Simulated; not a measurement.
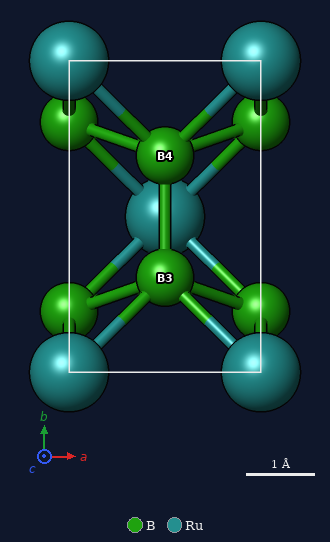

The starting structure (ball-and-stick view of the cell of the calculation, along the c axis; atoms are numbered from 1 in the order of the input). An atom can appear more than once, as a periodic image. Near neighbours in the periodic cell (some may lie outside the picture): B has 3 B at 1.81 to 1.87 Å and 4 Ru at 2.16 to 2.26 Å; Ru has 8 B at 2.16 to 2.26 Å.

## RuB2: geometry relaxation

- system: RuB2 (Pmmn, 6 atoms in the cell)
- method: DFT PBEsol, scalar-relativistic, plane waves, PAW, no spin polarisation

The structure derives from an entry of the Crystallography Open Database. Figures and captions count atoms from 1; the log counts them from 0 in places.

## What the program printed
```
Warning: output.stress: scf.convergence.dr2_threshold = 1e-9 eV (the default of a walk held to its f_tol) is looser than the 6e-10 eV advised for a printed stress (1e-10 eV for each atom of the cell: 6). What an SCF threshold leaves in a stress goes as its square root, and in the free energy as the threshold itself, and one threshold admits the most on a small cell: of the crystals measured, under no hybrid functional and no lock of the moments, on runs that ended without the residual-converged pass, on stresses that held no estimate of that error, the worst erred by over 100 MPa in a component at 1e-7 eV an atom and by under 5 at 1e-10. Every solve of this run answers to scf.convergence.dr2_threshold, and the tensor of one is reported: a single SCF on the reported geometry and on this run's grids (its basis.xc_grid and basis.ecutrho_ratio typed), with scf.convergence.dr2_threshold at 6e-10 eV or tighter, prints it and tightens no other solve. Else set scf.convergence.dr2_threshold to 6e-10 eV or tighter. The threshold is an SCF's pass mark: one that does not reach it within its budget of iterations ends unconverged, or closes short of it on a stop that the run arms, and scf.convergence.dr2_threshold's page says what that costs each kind of run
Engine: dft, aarch64-unknown-linux-gnu
Pseudopotentials: kind: paw
Pseudopotential: B, paw, valence charge 3, recommended cutoff 420 eV (normal), B.paw
Pseudopotential: Ru, paw, valence charge 16, recommended cutoff 420 eV (normal), Ru.paw
Functional definition: PBEsol
  exchange = pbesol_x
  correlation = pbesol_c
Crystal: 6 atoms, lattice volume = 53.048 Å³
Basis set: ecut = 420 eV, 1043 PW (Γ), exchange–correlation on 40×64×54 points (8 copies of the dense FFT grid, shifted against one another)
Bands: 28, of which v1, the nominal top of the filled ones, is band 22 counted from 1 (21 counted from 0)
Symmetry: 8 space group operations
Space group: Pmmn (ITA 59), of the structure as read, at distance tolerance 3.8e-5 Å
k-points: 120 of 480
Non-local potential: B, projectors of the file, l = 0: 2, l = 1: 2, l = 2: 1
Non-local potential: Ru, projectors of the file, l = 0: 3, l = 1: 2, l = 2: 2, l = 3: 1
PAW form: soft (Blöchl's): semilocal exchange-correlation on the pseudo side does not see the compensation charge
PAW frozen core: B, regenerated for the run's functional, and the local potential with it (the file was generated under x = pbe(κ = 0.804, μ = 0.2195149727645171), c = pbe(β = 0.06672455060314922))
PAW frozen core: Ru, regenerated for the run's functional, and the local potential with it (the file was generated under x = pbe(κ = 0.804, μ = 0.2195149727645171), c = pbe(β = 0.06672455060314922))
PAW one-centre angular grid: B, 110 points (default); XC on 64 Gauss nodes
PAW one-centre angular grid: Ru, 590 points (default); XC on 64 Gauss nodes
Initial density: superposition of atomic densities (neutral atoms: chi_scale 0, normalization atom), corrected by the library's trained network
Initial wavefunctions: pseudopotential atomic-orbital guess
Functional: x = pbesol(κ = 0.804, μ = 0.12345679012345678), c = pbesol(β = 0.046)
SCF iter   1: F=—  HF=-12245.604956 eV  |F-HF|=—  |Δ(HF+E_count)|=         —  Δρ=7.97e-3  dr2=2.07e-2  ethr=1.77e-3  ⟨swp⟩=6.0  Hψ=14091  notcnv=0
preconditioner: auto → Kerker (q_TF=auto, 2.645 Å⁻¹)  [metal: Δε(μ)=0.008 eV  Ē_g=8.484 eV  σ=0.050 eV  W_gap=0.09  n_scr=14 (ndim 8)  ℏωp=27.0 eV  f_vac=0.000  D(μ)=1.69/eV (n_scr^D=10)]
SCF iter   2: F=—  HF=-12245.601355 eV  |F-HF|=—  |Δ(HF+E_count)|=   3.60e-3  Δρ=4.27e-3  dr2=7.51e-3  ethr=4.70e-5  ⟨swp⟩=1.8  Hψ=4889  notcnv=0
SCF iter   3: F=—  HF=-12245.599321 eV  |F-HF|=—  |Δ(HF+E_count)|=   2.03e-3  Δρ=5.70e-4  dr2=2.17e-4  ethr=1.71e-5  ⟨swp⟩=2.4  Hψ=5183  notcnv=0
SCF iter   4: F=—  HF=-12245.599267 eV  |F-HF|=—  |Δ(HF+E_count)|=   5.32e-5  Δρ=1.25e-4  dr2=5.60e-6  ethr=4.94e-7  ⟨swp⟩=2.0  Hψ=5133  notcnv=0
SCF iter   5: F=—  HF=-12245.599328 eV  |F-HF|=—  |Δ(HF+E_count)|=   6.06e-5  Δρ=3.70e-5  dr2=7.11e-7  ethr=1.27e-8  ⟨swp⟩=2.1  Hψ=5009  notcnv=0
SCF iter   6: F=-12245.599328 eV  HF=-12245.599328 eV  |F-HF|=2.45e-8  |Δ(HF+E_count)|=   9.24e-8  Δρ=1.10e-5  dr2=7.44e-8  ethr=2.27e-10  ⟨swp⟩=8.4  Hψ=14781  notcnv=0
SCF 1 converged in 6 iterations: F = -12245.599328 eV  dr2 = 7.44e-8
  greatest PAW one-centre occupation: 0.998 electrons in one spin orbital (limit 2), on the Ru atom at site 5 (counted from 0), in its partial waves of l = 0
relax step   1: F+E_penalty+E_count = -12245.59932800 eV  Δ(F+E_penalty+E_count) = +0.000e0 eV  max|allowed force component| = 1.378e-3 eV/Å  Δτ_max = 0.0000 Å  (6 SCF iters, dr2 threshold 1.00e-7 eV, accepted)
Initial density: handed on by an earlier stage of this run
Initial wavefunctions: those handed on with the density
iter 1 solved again at ethr=1.67e-10 eV; its pass at ethr=3.10e-3 eV (dr2=7.35e-8 eV) is discarded
SCF iter   1: F=—  HF=-12245.599269 eV  |F-HF|=—  |Δ(HF+E_count)|=         —  Δρ=1.10e-5  dr2=7.36e-8  ethr=1.67e-10  ⟨swp⟩=1.0  Hψ=9600  notcnv=0
preconditioner: auto → Kerker (q_TF=auto, 2.645 Å⁻¹)  [metal: Δε(μ)=0.014 eV  Ē_g=8.477 eV  σ=0.050 eV  W_gap=0.16  n_scr=14 (ndim 8)  ℏωp=27.0 eV  f_vac=0.000  D(μ)=1.76/eV (n_scr^D=10)]
SCF iter   2: F=—  HF=-12245.599328 eV  |F-HF|=—  |Δ(HF+E_count)|=   5.92e-5  Δρ=7.35e-6  dr2=3.65e-8  ethr=1.67e-10  ⟨swp⟩=2.0  Hψ=5483  notcnv=0
iter 3 did not close the SCF: its close was put off for the readings that it lacked (scf_convergence_deferred on its scf_iter line)
SCF iter   3: F=-12245.599328 eV  HF=-12245.599328 eV  |F-HF|=1.55e-10  |Δ(HF+E_count)|=   4.12e-9  Δρ=1.42e-6  dr2=7.49e-10  ethr=8.29e-11  ⟨swp⟩=2.0  Hψ=4580  notcnv=0
iter 4 did not close the SCF: its close was put off for the readings that it lacked (scf_convergence_deferred on its scf_iter line)
SCF iter   4: F=-12245.599328 eV  HF=-12245.599328 eV  |F-HF|=1.46e-11  |Δ(HF+E_count)|=  1.82e-11  Δρ=3.37e-7  dr2=5.68e-11  ethr=1.70e-12  ⟨swp⟩=2.6  Hψ=5675  notcnv=0
iter 5 did not close the SCF: its close was put off for the readings that it lacked (scf_convergence_deferred on its scf_iter line)
SCF iter   5: F=-12245.599328 eV  HF=-12245.599328 eV  |F-HF|=0.00e0  |Δ(HF+E_count)|=  1.09e-11  Δρ=7.12e-8  dr2=1.41e-12  ethr=1.00e-12  ⟨swp⟩=1.0  Hψ=3163  notcnv=0
SCF iter   6: F=-12245.599328 eV  HF=-12245.599328 eV  |F-HF|=0.00e0  |Δ(HF+E_count)|=    0.00e0  Δρ=1.96e-8  dr2=1.82e-13  ethr=1.00e-12  ⟨swp⟩=1.9  Hψ=7522  notcnv=0
SCF 2 converged in 6 iterations: F = -12245.599328 eV  dr2 = 1.82e-13
relax step   2: F+E_penalty+E_count = -12245.59932802 eV  Δ(F+E_penalty+E_count) = -1.876e-8 eV  max|allowed force component| = 1.253e-3 eV/Å  Δτ_max = 0.0000 Å  (6 SCF iters, accepted)
iter 1 solved again at ethr=1.58e-10 eV; its pass at ethr=3.10e-3 eV (dr2=6.94e-8 eV) is discarded
SCF iter   1: F=—  HF=-12245.599269 eV  |F-HF|=—  |Δ(HF+E_count)|=         —  Δρ=7.62e-6  dr2=5.67e-8  ethr=1.58e-10  ⟨swp⟩=2.0  Hψ=12002  notcnv=0
SCF iter   2: F=—  HF=-12245.599328 eV  |F-HF|=—  |Δ(HF+E_count)|=   5.91e-5  Δρ=4.57e-6  dr2=2.21e-8  ethr=1.29e-10  ⟨swp⟩=2.0  Hψ=5748  notcnv=0
iter 3 did not close the SCF: its close was put off for the readings that it lacked (scf_convergence_deferred on its scf_iter line)
SCF iter   3: F=-12245.599328 eV  HF=-12245.599328 eV  |F-HF|=7.64e-11  |Δ(HF+E_count)|=   5.21e-9  Δρ=8.34e-7  dr2=1.78e-10  ethr=5.03e-11  ⟨swp⟩=2.0  Hψ=4570  notcnv=0
iter 4 did not close the SCF: its close was put off for the readings that it lacked (scf_convergence_deferred on its scf_iter line)
SCF iter   4: F=-12245.599328 eV  HF=-12245.599328 eV  |F-HF|=2.55e-11  |Δ(HF+E_count)|=  1.82e-11  Δρ=2.68e-7  dr2=3.09e-11  ethr=1.00e-12  ⟨swp⟩=1.6  Hψ=3534  notcnv=0
iter 5 did not close the SCF: its close was put off for the readings that it lacked (scf_convergence_deferred on its scf_iter line)
SCF iter   5: F=-12245.599328 eV  HF=-12245.599328 eV  |F-HF|=1.82e-12  |Δ(HF+E_count)|=  1.46e-11  Δρ=5.48e-8  dr2=1.36e-12  ethr=1.00e-12  ⟨swp⟩=1.0  Hψ=3163  notcnv=0
iter 6 did not close the SCF: its close was put off for the readings that it lacked (scf_convergence_deferred on its scf_iter line)
SCF iter   6: F=-12245.599328 eV  HF=-12245.599328 eV  |F-HF|=0.00e0  |Δ(HF+E_count)|=  7.28e-12  Δρ=1.28e-8  dr2=9.69e-14  ethr=1.00e-12  ⟨swp⟩=1.0  Hψ=3163  notcnv=0
SCF iter   7: F=-12245.599328 eV  HF=-12245.599328 eV  |F-HF|=0.00e0  |Δ(HF+E_count)|=  3.64e-12  Δρ=4.92e-9  dr2=6.73e-15  ethr=1.00e-12  ⟨swp⟩=3.1  Hψ=8544  notcnv=0
SCF 3 converged in 7 iterations: F = -12245.599328 eV  dr2 = 6.73e-15
relax step   3: F+E_penalty+E_count = -12245.59932815 eV  Δ(F+E_penalty+E_count) = -1.343e-7 eV  max|allowed force component| = 6.860e-4 eV/Å  Δτ_max = 0.0000 Å  (7 SCF iters, accepted)
```

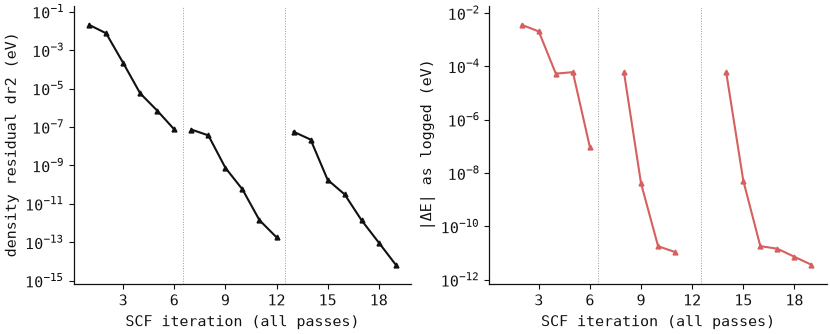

Convergence of the self-consistent field: density residual dr2 and size of the energy change against the SCF iteration. The dotted lines part the SCF passes of the relaxation: geometry steps, rejected trials and re-solves on a re-selected basis. The passes take 6, 6 and 7 iterations.

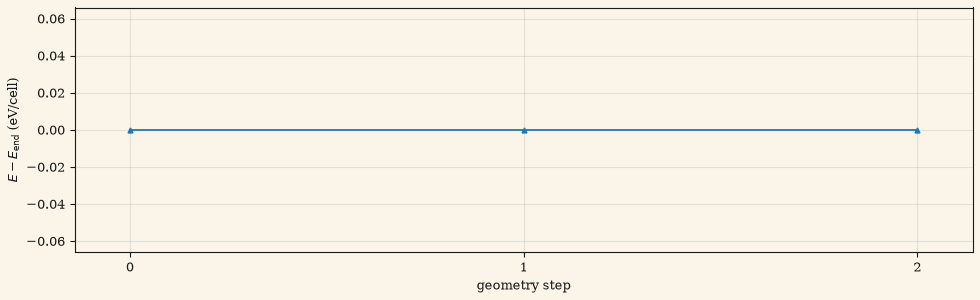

Progress of the relaxation, step by step (the first geometry is step 0 here and step 1 in the log). The atoms keep their places (all moves are under 0.005 Å). The cell doesn't change. The space group stays Pmmn (No. 59). The energy rises by next to nothing (0.0 meV per cell of the calculation) in 2 geometry steps. Largest force component: 0.0014 eV/Å at the start, 0.00069 eV/Å at the end.

```
SCF converged after 7 iterations
Free energy (F): -12245.599328 eV
Harris-Foulkes:  -12245.599328 eV  (|F-HF|=0.00e0)
Internal energy: -12245.597128 eV  (E = F + TS)
E sigma→0 (E₀):  -12245.598228 eV
Entropy (-TS):   -0.002201 eV (-0.367 meV/atom)
Fermi energy:    17.947379 eV
--- Per-component energies (eV) ---
  E_band       = -182.752673
  E_kinetic    = 1226.402219
  E_local      = -3378.619899  (includes V_loc(G=0)·N_el)
  E_nonlocal   = 734.345406
  E_hartree    = 1161.856338
  E_xc         = -509.836533
  E_vxc        = -633.731395  (∫ρ·V_xc dr)
  E_paw        = -7100.424615  (= ΣΔE_a)
  E_vpaw       = -454.861242  (= ΣTr[D̂ρ^β])
  E_aug_tail   = -0.000440  (compensation charges beyond the density's cutoff)
  E_ewald      = -4379.885039
  E_core_change = 0.565436  (= ΣΔE_core)
  E_smearing   = -0.002201  (= −TS)
  E_closure    = -0.000000  (closes the sum)
  Σ components = -12245.599328   (vs F -12245.599328, Δ=0.00e0)
--- Forces (eV/Å), atoms counted from 1 ---
  atom   1  B      0.00000000    -0.00021975    -0.00068598
  atom   2  B      0.00000000     0.00021975    -0.00068598
  atom   3  B      0.00000000    -0.00021975     0.00068598
  atom   4  B      0.00000000     0.00021975     0.00068598
  atom   5  Ru     0.00000000     0.00000000     0.00024190
  atom   6  Ru     0.00000000     0.00000000    -0.00024190
  max |Σ_I F_I| component: 1.73e-18 eV/Å
--- Stress (GPa, compression-positive) ---
       -0.028126       0.000000       0.000000
        0.000000      -0.014020       0.000000
        0.000000       0.000000      -0.016143
  P = ⅓ Tr σ = -0.0194 GPa (-0.194 kbar)
--- Band table (eV; the first three rows and the last of 120) ---
  k-point 0: bands = ["-55.6113", "-55.5782", "-25.9203", "-25.8787", "-25.7121", "-25.4649", "-25.4085", "-25.3402", "3.7964", "7.9318", "8.8796", "11.0066", "11.4476", "12.6017", "13.3913", "13.8660", "13.8755", "14.6093", "14.8387", "15.7124", "16.0972", "16.7144", "17.9354", "19.7541", "21.9871", "22.1448", "22.2901", "22.8738"]
  k-point 1: bands = ["-55.6112", "-55.5782", "-25.9201", "-25.8813", "-25.7111", "-25.4661", "-25.4080", "-25.3405", "3.9275", "8.0681", "8.7580", "10.7683", "11.4945", "12.9142", "13.3984", "13.5895", "13.9490", "14.3724", "14.7088", "15.8283", "16.1348", "16.5801", "18.2795", "19.5410", "21.9805", "22.0054", "22.1245", "22.5746"]
  k-point 2: bands = ["-55.6110", "-55.5784", "-25.9194", "-25.8881", "-25.7086", "-25.4688", "-25.4068", "-25.3414", "4.2894", "8.3609", "8.5103", "10.2439", "11.5623", "13.2312", "13.3910", "13.7324", "13.9540", "14.1896", "14.2782", "15.8651", "16.1099", "16.2179", "18.7192", "19.1621", "20.7618", "22.0812", "22.4751", "22.9227"]
  k-point 119: bands = ["-55.5657", "-55.5657", "-25.8728", "-25.8728", "-25.7401", "-25.7401", "-25.5155", "-25.5155", "8.4221", "8.4221", "8.9888", "8.9888", "11.0508", "11.0508", "13.6969", "13.6969", "14.4682", "14.4682", "14.7065", "14.7065", "15.3691", "15.3691", "18.8532", "18.8532", "18.9871", "18.9871", "23.9118", "23.9118"]
--- Relaxed structure (3 steps of the walk, 3 accepted, 0 SCFs on fresh bases) ---
  F+E_penalty+E_count = -12245.59932815 eV   max|allowed force component| = 6.860e-4 eV/Å
  atoms:
    - { symbol: B, position: [0.0, 0.8041557932220442, 0.36244743843392757] }
    - { symbol: B, position: [0.0, 0.19584420677795586, 0.36244743843392757] }
    - { symbol: B, position: [0.5, 0.30415579322204417, 0.6375525615660723] }
    - { symbol: B, position: [0.5, 0.6958442067779559, 0.6375525615660723] }
    - { symbol: Ru, position: [0.0, -1.3554118780776218e-38, 0.8484360937630269] }
    - { symbol: Ru, position: [0.5, 0.5, 0.15156390623697302] }
```

## Trajectory as extended XYZ (Å, eV, eV/Å), 3 frames, from step=1 to step=3
```
6
Lattice="2.8502 0.0000 0.0000 0.0000 4.6254 0.0000 0.0000 0.0000 4.0238" Properties=species:S:1:pos:R:3:forces:R:3 step=1 energy=-12245.59933
B     0.0000    3.7195    1.4585    0.0000  -0.0004  -0.0014
B     0.0000    0.9058    1.4585    0.0000   0.0004  -0.0014
B     1.4251    1.4068    2.5654    0.0000  -0.0004   0.0014
B     1.4251    3.2185    2.5654    0.0000   0.0004   0.0014
Ru    0.0000    0.0000    3.4140    0.0000   0.0000   0.0002
Ru    1.4251    2.3127    0.6099    0.0000   0.0000  -0.0002
6
Lattice="2.8502 0.0000 0.0000 0.0000 4.6254 0.0000 0.0000 0.0000 4.0238" Properties=species:S:1:pos:R:3:forces:R:3 step=2 energy=-12245.59933
B     0.0000    3.7195    1.4585    0.0000  -0.0004  -0.0013
B     0.0000    0.9058    1.4585    0.0000   0.0004  -0.0013
B     1.4251    1.4068    2.5654    0.0000  -0.0004   0.0013
B     1.4251    3.2185    2.5654    0.0000   0.0004   0.0013
Ru    0.0000    0.0000    3.4140    0.0000   0.0000   0.0001
Ru    1.4251    2.3127    0.6099    0.0000   0.0000  -0.0001
6
Lattice="2.8502 0.0000 0.0000 0.0000 4.6254 0.0000 0.0000 0.0000 4.0238" Properties=species:S:1:pos:R:3:forces:R:3 step=3 energy=-12245.59933
B     0.0000    3.7195    1.4584    0.0000  -0.0002  -0.0007
B     0.0000    0.9059    1.4584    0.0000   0.0002  -0.0007
B     1.4251    1.4068    2.5654    0.0000  -0.0002   0.0007
B     1.4251    3.2185    2.5654    0.0000   0.0002   0.0007
Ru    0.0000    0.0000    3.4140    0.0000   0.0000   0.0002
Ru    1.4251    2.3127    0.6099    0.0000   0.0000  -0.0002
```

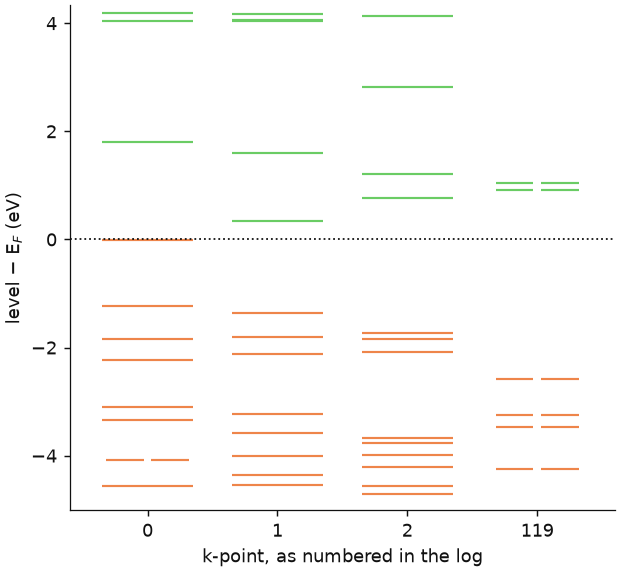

Kohn–Sham levels near the Fermi level (dotted) at the few k-points that the log prints; levels within 0.02 eV of each other stand side by side. The system is metallic on the full mesh.

The run was set up as follows.

## Input
```yaml
crystal:
  lattice:
    - [2.8502064301, 0.0, 0.0]
    - [0.0, 4.6253860585, 0.0]
    - [0.0, 0.0, 4.0238456873]
  atoms:
    - { symbol: B, position: [0.0, 0.8041574801, 0.3624556732] }
    - { symbol: B, position: [0.0, 0.1958425199, 0.3624556732] }
    - { symbol: B, position: [0.5, 0.3041574801, 0.6375443268] }
    - { symbol: B, position: [0.5, 0.6958425199, 0.6375443268] }
    - { symbol: Ru, position: [0.0, 0.0, 0.8484395618] }
    - { symbol: Ru, position: [0.5, 0.5, 0.1515604382] }
basis:
  ecutwfc: 420
  ecutrho_ratio: 4
kpoints:
  mp_grid: { grid: [10, 6, 8] }
hamiltonian:
  xc: pbesol
scf:
  occupations: { method: gaussian, width: 0.05 }
output:
  forces: true
  stress: true
  eigenvalues: true
relax:
  f_tol: 0.001
  max_steps: 40
```

Run as:
```bash
dft run input.yaml --threads 4 --pin off --max-ram 7168MiB --backend cpu --events-out ev --progress --plain --runs-dir out
```

## Key numbers

```json
{"quantity": "outcome", "value": "converged"}
{"quantity": "space group (tolerance 0.01 Å)", "value": "Pmmn (59)"}
{"quantity": "electrons treated", "value": "44"}
{"quantity": "free energy", "value": "−12245.5993 eV"}
{"quantity": "Fermi energy", "value": "17.947 eV"}
{"quantity": "gap on the k-point mesh", "value": "none (metallic)"}
{"quantity": "pressure", "value": "−0.02 GPa"}
{"quantity": "final volume", "value": "53.05 Å³"}
{"quantity": "largest force (length of the vector) at the end", "value": "0.001 eV/Å"}
{"quantity": "final cell", "value": "a = 2.850 Å, b = 4.625 Å, c = 4.024 Å, α = 90.00°, β = 90.00°, γ = 90.00°"}
{"quantity": "hardware", "value": "4 threads of Arm Neoverse V2, 24 GiB of memory available, shared host"}
{"quantity": "wall time", "value": "6.8 s (CPU time 26 s)"}
{"quantity": "peak memory", "value": "0.45 GiB"}
```

## Remarks

The program warns: the SCF threshold is looser than advised for the printed stress.
